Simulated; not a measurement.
System: W, space group Im-3m (No. 229).

The given structure:
```yaml
crystal:
  lattice:
    - [-1.58234, 1.58234, 1.58234]
    - [1.58234, -1.58234, 1.58234]
    - [1.58234, 1.58234, -1.58234]
  atoms:
    - { symbol: W, position: [0.00000, 0.00000, 0.00000] }
```

Computed with an electronic-structure code: plane-wave DFT, no spin polarisation; energies at scaled volumes of the given cell, shape and fractions fixed, counted from the fit's minimum, third-order Birch-Murnaghan fit. Level: r2SCAN.

k mesh 12×12×12; occupations Fermi–Dirac; smearing width 0.05 eV; potentials built-in PAW; wave cutoff 500 eV; density cutoff 2000 eV.

Predict the energy and pressure against volume. The volume takes the values 14.90, 15.21, 15.53, 15.85, 16.16, 16.48, 16.80 Å³/atom.

A third-order Birch–Murnaghan fit gives V0 = 15.92 Å³/atom, B0 = 319 GPa and B′ = 3.7. The energy is 73.08 meV/atom at volume 14.90 Å³/atom and 44.06 meV/atom at 16.80 Å³/atom; the lowest computed point is at volume 15.85 Å³/atom (0.34 meV/atom), in a single well. The pressure falls from 24.00 GPa at volume 14.90 Å³/atom to −15.43 GPa at 16.80 Å³/atom, and changes sign near 15.93 Å³/atom.

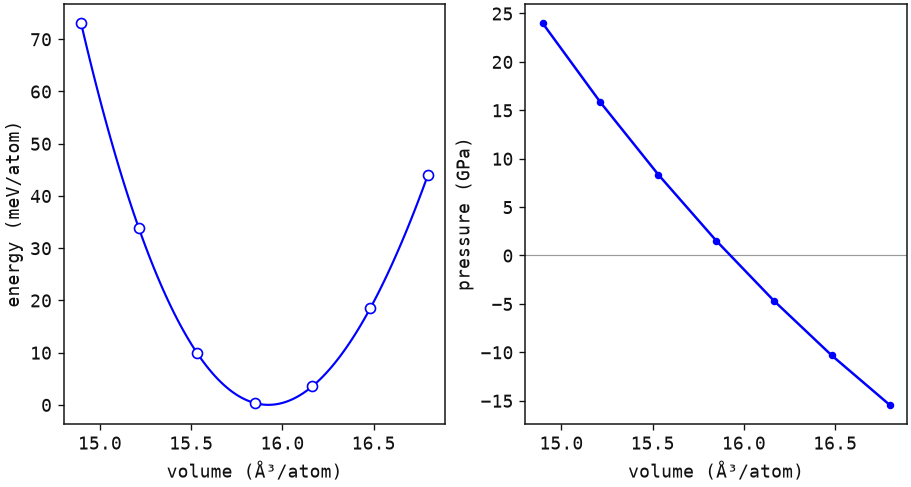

A run of the r2SCAN equation of state behind this took 13 s of wall time on one thread of Intel Xeon at 2.3 GHz. The host was shared, and the program was a development build.
